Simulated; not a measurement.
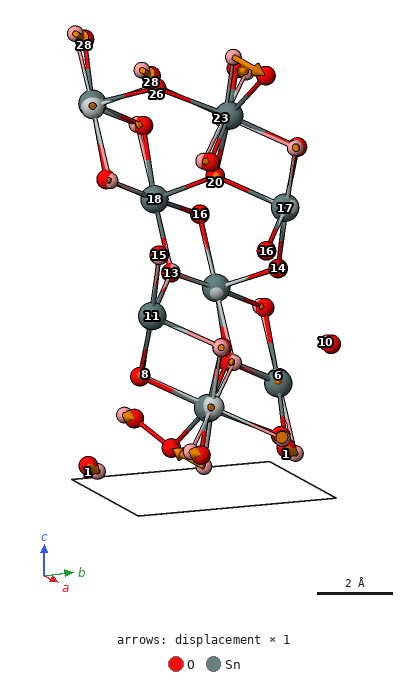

This is a relaxation of a slab of composition Sn₂O₅ (cut from the P4_2/mnm phase). The starting structure is drawn faded, the final one solid; orange arrows show the displacements, at their true length.

The picture is a ball-and-stick view of the cell of the calculation, outlined in the plane, without the vacuum (origin shifted), seen slightly off an axis.

Case: (1 0 1) slab, atoms relaxed. The slab is the (1 0 1) face of SnO2.

All numbers below come from DFT PBEsol, scalar-relativistic, plane waves, PAW. (plane-wave cutoff 420 eV; k-point mesh 6 × 5 × 1; occupations gaussian; smearing width 0.05 eV; no spin polarisation; dipole correction; atoms relaxed in a fixed cell; force threshold 0.02 eV/Å; at most 60 steps)

Which element moves most?

Answer. Oxygen: up to 1.10 Å, against 0.18 Å for tin.

Describe the change and its energy.

Answer. The largest moves relative to the structure's centre, 1.10 Å, are those of O atoms. By element the largest moves are O 1.10 Å, Sn 0.18 Å. The lattice vectors keep their values. Some distances before and after: O–O 2.925 → 1.434 Å, O–Sn 2.066 → 2.417 Å, O–Sn 2.070 → 2.169 Å, O–Sn 2.070 → 2.127 Å. Among the angles between lasting bonds that change: O–Sn–O 180.0° → 156.5°, O–Sn–O 78.3° → 99.4°, O–Sn–O 90.0° → 109.3°. The energy falls by 8.437 eV per cell of the calculation in 11 geometry steps. Largest force component: 1.3 eV/Å at the start, 0.012 eV/Å at the end.

The PBEsol relaxation behind this (28 atoms in its input) took 15 min (wall time) on 4 threads of Intel Xeon Platinum 8259CL (Skylake/Cascade Lake), with a peak memory of 2.6 GiB. Command: `dft run input.yaml --threads 4 --pin off --max-ram 10240MiB --backend cpu --events-out ev --progress --plain --runs-dir out`. The host was shared, so the time is rough. The program was a development build.
